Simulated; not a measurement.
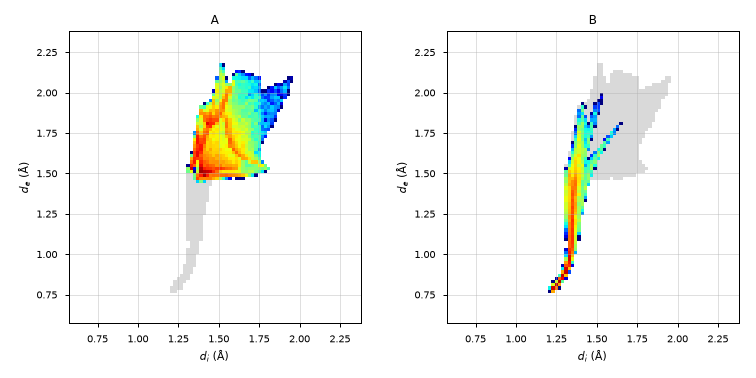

Fingerprint plots of the Hirshfeld surface computed for one AsF₆ unit (covalently bonded non-metal atoms) in LiAsF$_{6}$ (R-3), each panel colouring one kind of contact over the whole plot in grey. The kinds are F···F, F···Li, in shuffled order.

The surface is where the fragment's share of the procrystal density (the sum of the densities of spherically averaged neutral Hartree-Fock atoms) equals one half. d_i and d_e are the distances from the surface to the nearest nucleus inside and outside.

The cell is taken from the input geometry of an electronic-structure calculation (not necessarily at equilibrium).

```xyz
24
Lattice="4.8863 0.0000 0.0000 -2.4431 4.2317 0.0000 0.0000 0.0000 12.9721" Properties=species:S:1:pos:R:3 pbc="T T T"
Li    0.0000    2.8211    2.1620
As    0.0000    0.0000    0.0000
F     3.0249    0.1123    3.3179
F     3.2766    2.5635    3.3179
F     1.0280    1.5558    3.3179
F     1.6097    3.0787    1.0061
F    -1.0280    4.0864    1.0061
F    -0.5818    1.2982    1.0061
Li    0.0000    0.0000    6.4860
As    2.4431    1.4106    4.3240
F     0.5818    1.5229    7.6419
F     0.8334    3.9740    7.6419
F    -1.4152    2.9664    7.6419
F     1.6097    0.2576    5.3301
F     3.8583    1.2653    5.3301
F     1.8614    2.7088    5.3301
Li    2.4431    1.4106   10.8101
As    0.0000    2.8211    8.6481
F     3.0249    2.9334   11.9660
F     0.8334    1.1529   11.9660
F     3.4711    0.1453   11.9660
F    -0.8334    1.6682    9.6542
F     1.4152    2.6758    9.6542
F    -0.5818    4.1193    9.6542
```

Which panel shows which contact, and what share of the surface does each take?

A: F···F, 70 % of the area, smallest d_i + d_e about 2.8 Å. B: F···Li, 30 % of the area, smallest d_i + d_e about 2.0 Å.

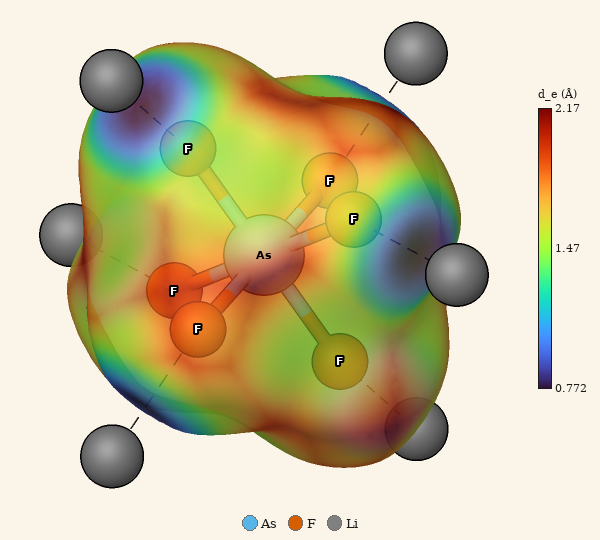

Hirshfeld surface computed for one AsF₆ unit (covalently bonded non-metal atoms) in LiAsF6 (R-3, No. 148), coloured by d_e. Dashed lines lead to the closest neighbours outside.

Run time: the PBEsol single point behind this (16 atoms in its input) needed 1.9 s of wall time on 4 threads (processor not recorded). Command: `dft run input.yaml --threads 4 --pin off --max-ram 5120MiB --backend cpu --events-out ev --progress --plain --runs-dir out`. The program was a development build.
